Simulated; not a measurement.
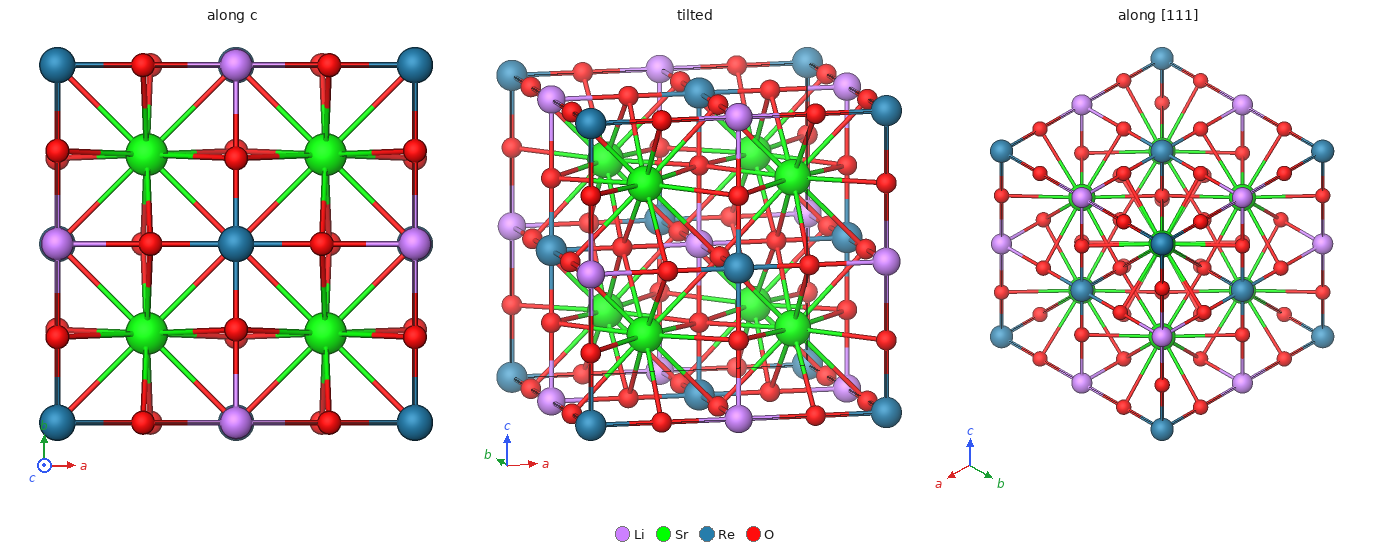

The image is a ball-and-stick drawing of a crystal, viewed along the c axis, slightly off an axis and along [111]. The edges of the conventional unit cell are marked.

Cell dimensions are a = 7.85 Å, b = 7.85 Å, c = 7.85 Å, α = 90.00°, β = 90.00°, γ = 90.00°.

The composition is Sr₂LiReO₆.

Q: What are the crystal system and the lattice centring?

A: Face-centred cubic.

Q: Name the space group.

A: Fm-3m (No. 225), with Li on 4b, Sr on 8c, Re on 4a and O on 24e.

Q: Describe the coordination of O.

A: Four Sr, one Li and one Re in a distorted octahedral arrangement (about 2.8 Å to Sr, 2.0 Å to Li, 1.9 Å to Re).

Q: Is the bonded network molecular, chain-like, layered or three-dimensional?

A: With all bonds counted the structure is a three-dimensional framework. Leaving out the bonds to Li and Sr, what remains is separate ReO6 groups.

Starting structure: a structure based on an entry of the Materials Project. The final geometry of a relaxation with the program, DFT PBE+D3(BJ), scalar-relativistic, plane waves, PAW is shown.

Timing: the PBE+D3(BJ) cell relaxation behind this (10 atoms in its input) took 4.6 s of wall time on 2 threads of Intel Xeon Platinum 8581C (Emerald Rapids), with a peak memory of 0.54 GiB. The host was shared, and the program was a development build.
